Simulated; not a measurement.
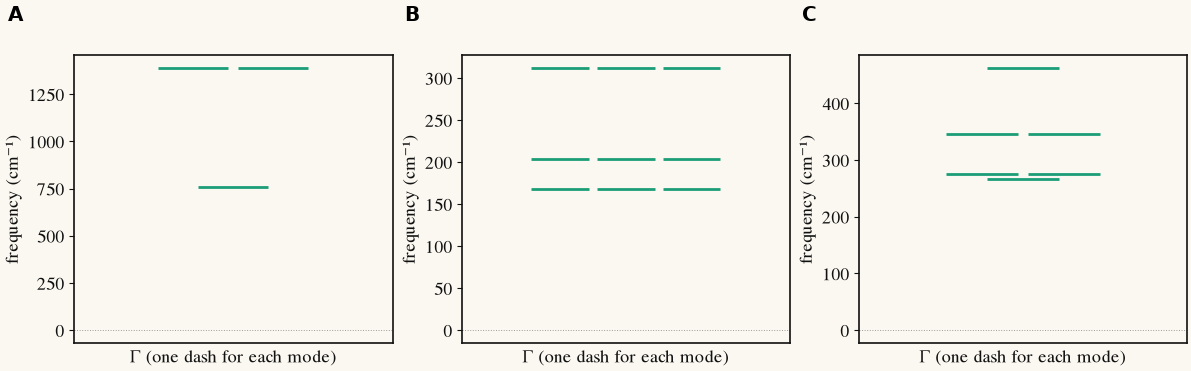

Each panel shows the zone-centre optical phonon frequencies (the three acoustic modes are left out) for one of these solids: Al₂Ru, I4/mmm (No. 139), 13.1 Å³/atom; AlCu₃, Pm-3m (No. 221), 11.6 Å³/atom; BN, R3m (No. 160), 8.6 Å³/atom.

Method: harmonic phonon frequencies at the zone centre with atoms at rest in the given cell, without the long-range term of polar modes, the three translations left out, imaginary frequencies are negative; plane waves with PAW datasets, Γ-centred k mesh. Level: LDA, no spin polarisation.

> Match the panels to the solids.

A is BN (modes from 758.0 to 1386.8 cm⁻¹); B is AlCu₃ (modes from 168.4 to 311.4 cm⁻¹); C is Al₂Ru (modes from 265.8 to 461.4 cm⁻¹).

For Al₂Ru, limits of the calculation: metal sensitive to the k mesh.

For AlCu₃, limits of the calculation: metal sensitive to the k mesh.

For BN, limits of the calculation: symmetry narrowed by fft grid.

Time and hardware: 3 timed runs behind this (LDA phonon) needed 84 s to 2.5 min of wall time each, on one thread of various AMD EPYC and Intel Xeon processors. The hosts were shared, so the times are rough. The program was a development build.
